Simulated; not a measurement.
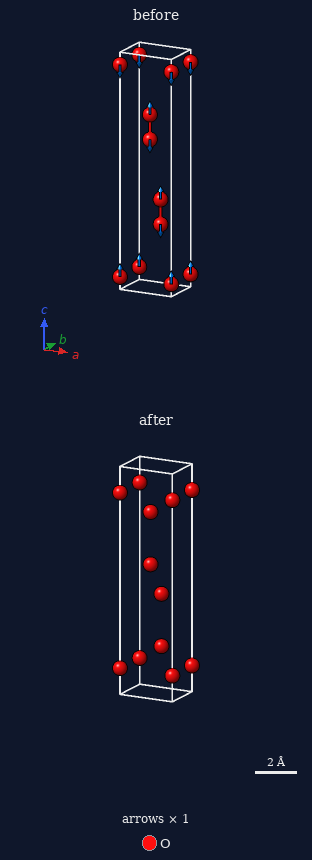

The structure of a crystal of O (set up in R-3m) before (top) and after (bottom) a relaxation, at one scale. The blue arrows give the displacements (the part carried along by the change of the cell is left out), at their true length.

The picture is a ball-and-stick view of the conventional cell (3 times the calculation's cell), seen slightly off an axis. Lengths and directions refer to the drawn axes.

Method: DFT PBE+D3(BJ), scalar-relativistic, plane waves, PAW; settings changed.

Input
```yaml
crystal:
  lattice:
    - [1.7864127723, 1.031385895, 3.9103597125]
    - [-1.7864127723, 1.031385895, 3.9103597125]
    - [0.0, -2.06277179, 3.9103597125]
  atoms:
    - { symbol: O, position: [0.0524518613, 0.0524518613, 0.0524518613], spin: 0.61 }
    - { symbol: O, position: [0.9475481387, 0.9475481387, 0.9475481387], spin: 0.61 }
basis:
  ecutwfc: 30
kpoints:
  mp_grid: { grid: [12, 12, 12] }
hamiltonian:
  xc: pbe
  dispersion: d3bj
scf:
  occupations: { method: gaussian, width: 0.02 }
  max_iter: 100
output:
  forces: true
  eigenvalues: true
  stress: true
magnetization:
  spin_polarized: true
relax:
  adjacent_minimum: "off"
  f_tol: 0.01
  max_steps: 30
  cell: { stress_tol: 0.1, fix: [volume] }
```

Launched with:
```bash
dft run input.yaml --threads 1 --pin off --max-ram 2560MiB --backend cpu --events-out ev --progress --plain --runs-dir out
```

> What changed between the two?

The relaxation stopped without meeting its thresholds, so the last structure isn't shown to be converged. The input was poor on purpose: a cutoff far too low. The largest moves relative to the cell, 0.70 Å, are those of O1 and O2. O2 goes along −c. The drawn cell changes at constant volume: a = b 3.573 → 3.645 Å (+2.0 %), c 11.731 → 11.271 Å (−3.9 %). Some distances before and after: O1–O2 1.231 → 2.589 Å. Near contacts open: O1–O2 (1.23 → 2.59 Å). The space group stays R-3m (No. 166). After 22 accepted moves (29 points after the start) the energy has fallen by 80.474 eV per cell of the calculation. Largest force component: 230 eV/Å at the start, 0.16 eV/Å at the end. Pressure: −341.27 GPa at the start and −439.47 GPa at the end. The SCF was repeated 7 times at an unchanged geometry on a basis and grid sized afresh for the cell, which shifted the energy by 0.142 eV per cell of the calculation at most. The program noted that the starting moments weren't kept.

Limits of the set-up: the cutoff lies below the recommended one.
